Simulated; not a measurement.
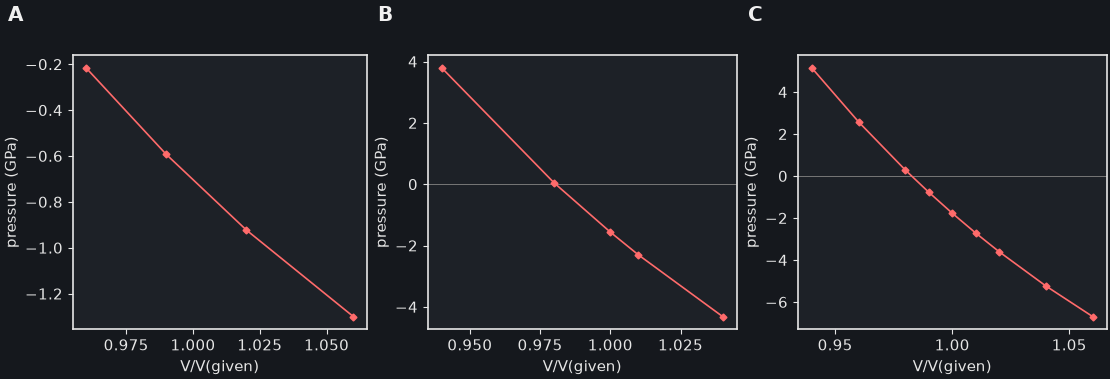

Each panel shows the pressure against V/V(given) for one of these solids: Li, Im-3m (No. 229), 21.4 Å³/atom; MgPd, Pm-3m (No. 221), 15.8 Å³/atom; YAs, Fm-3m (No. 225), 24.2 Å³/atom.

Calculation: periodic Kohn-Sham DFT of a crystal at fixed atoms, scaled to the stated factor times the given cell; pressure positive in compression, energy less spherical unpolarised free atoms. Level: PBEsol.

### Match the panels to the solids.

A is Li (pressure from −1.300 GPa to −0.216 GPa); B is YAs (pressure from −4.317 GPa to 3.792 GPa); C is MgPd (pressure from −6.7 GPa to 5.1 GPa).

For Li, limits of the calculation: PAW files made with PBE; the volumes run don't bracket the minimum of the energy, so any equilibrium value is extrapolated.

For MgPd, limits of the calculation: PAW files made with PBE.

Timing: 18 timed runs behind this took 1.3 to 20 s of wall time each (median 3 s), on one thread of Arm Neoverse V1 or Arm Neoverse V2. The hosts were shared with other jobs. The program was a development build.
